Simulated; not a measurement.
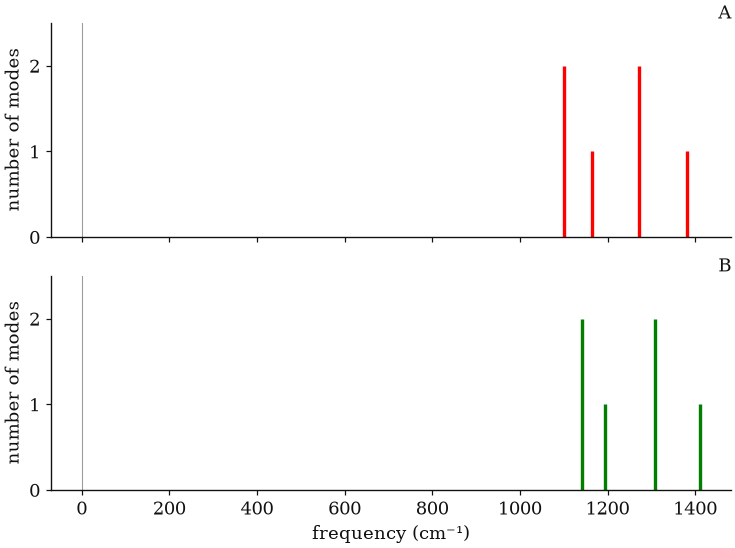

The figure compares two calculations of the zone-centre optical phonon frequencies (the three acoustic modes are left out). The first is for HfH₂, space group I4/mmm (No. 139).

Cell as given: a = 3.228 Å, b = 3.228 Å, c = 3.228 Å, α = 115.49°, β = 115.49°, γ = 98.01°; 3 atoms.

How it was computed, with an electronic-structure code: harmonic phonon frequencies at the zone centre with atoms at rest in the given cell, without the long-range term of polar modes, the three translations left out, imaginary frequencies are negative; plane waves with PAW datasets, Γ-centred k mesh. Level: PBEsol, no spin polarisation.

wave cutoff 420 eV; k mesh 18×18×18; occupations Fermi–Dirac; smearing width 0.15 eV; pressure 2 GPa; phonon method linear response.

In the second, the cell is compressed by 2.4 % in volume, to 8.18 Å³/atom, with shape and atoms relaxed (pressure 6 GPa against 2).

Which of A and B is the second calculation, and what did the change do?

B. The highest mode rises from 1380.8 to 1411.9 cm⁻¹ (+2.3 %) and the lowest optical mode rises from 1101.5 to 1141.3 cm⁻¹ (+3.6 %). The shift of the highest mode amounts to a Grüneisen parameter of 0.92.

For both, limits of the calculation: metal sensitive to the k mesh.

Of two timed runs behind this (PBEsol phonon), the shorter took 2.3 min of wall time and the longer 3 min, on one thread of AMD EPYC 7R43 (Zen 3). Launch command: `dft run input.yaml --threads 1 --pin off --max-ram 3072MiB --backend cpu --events-out ev --progress --plain --runs-dir out`. The hosts were shared, and the program was a development build.
